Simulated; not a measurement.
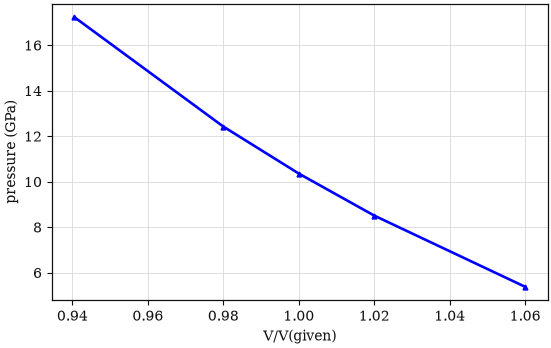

The plot gives the computed pressure against V/V(given) for HgTe, space group Fm-3m (No. 225).

Structure:
```
CELL_PARAMETERS angstrom
0.00000 2.92150 2.92150
2.92150 0.00000 2.92150
2.92150 2.92150 0.00000
ATOMIC_POSITIONS crystal
Hg 0.00000 0.00000 0.00000
Te 0.50000 0.50000 0.50000
```

Calculation: periodic Kohn-Sham DFT of a crystal at fixed atoms, scaled to the stated factor times the given cell; pressure positive in compression. Level: PBE, no spin-orbit coupling.

- method: frozen-core PAW
- relativity: scalar
- k mesh: 10×10×10
- occupations: Fermi–Dirac
- smearing width: 0.08 eV
- wave cutoff: 420 eV
- PAW set: soft_2

V(given) is 24.94 Å³/atom.

Read off the course of the pressure.

It falls from 17.2 GPa at V/V(given) 0.941 to 5.4 GPa at 1.060.

Note: no spin-orbit coupling on heavy atoms; the volumes run don't bracket the minimum of the energy, so any equilibrium value is extrapolated.

The computed values:

```tsv
V/V(given)	pressure (GPa)
0.941	17.2
0.980	12.4
1.000	10.4
1.020	8.5
1.060	5.4
```

Timing: 5 timed runs behind this (inputs of 2 atoms) needed 2.7 to 9.6 s of wall time each (median 2.8 s), on one thread of Intel Xeon 6975P-C (Granite Rapids), where recorded. Some hosts were shared with other jobs. The program was a development build.
